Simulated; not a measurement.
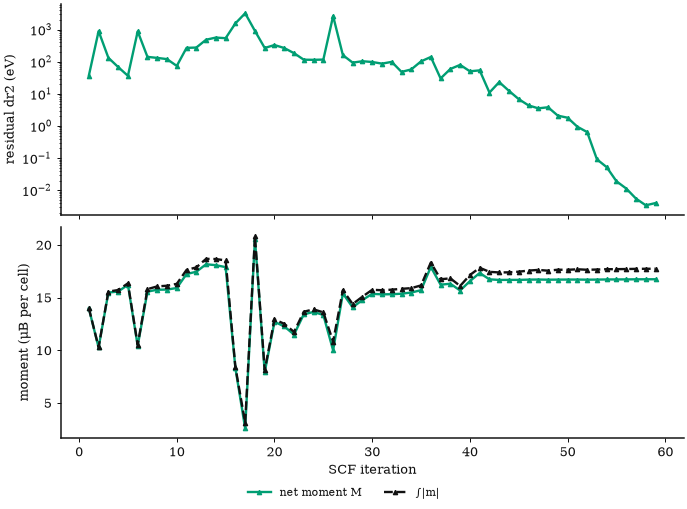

The plot shows the SCF iterations of a calculation: density residual dr2, magnetic moments. dr2 is the charge part; the magnetisation has a residual of its own.

The run: Pr3Tl (Pm-3m, 8 atoms in the cell), by DFT, r2SCAN, PAW, plane waves, scalar-relativistic; cutoff 500 eV, 4×4×2 k-mesh, Gaussian smearing of 0.05 eV, collinear spins.
Setting under test: whole orbital fillings typed (Pr3 2 up 0 down, Pr4 3 up 0 down, Pr5 3 up 0 down, Pr6 3 up 0 down, Pr7 3 up 0 down, Pr8 2 up 0 down), symmetry off, no search for lower states.

Q: How did this run end?

A: It was still iterating, at step 59, when the time limit ended it. The residual spikes early on, up to about 3 × 10³ at step 17. It then comes down slowly and unevenly, and has reached only 4 × 10⁻³ when the run stops. The program keeps the magnetisation out of the quasi-Newton mixer until iteration 16 and then restarts the mixer with it. From the first spectrum the program read the system as a metal and chose the Kerker preconditioner.

Q: What is the residual at the start and at the end?

A: It starts near 40 and ends near 4 × 10⁻³ eV.

Q: How do the moments develop?

A: The net moment goes from 14.0 to 16.7 μB per cell, with excursions between 2.6 and 20.6 on the way, though in an unconverged run this needn't be final.

Time and hardware: the run behind this (8 atoms in its input) was stopped at its time limit after 12 min of wall time on 2 threads (processor not recorded). The program was a development build.
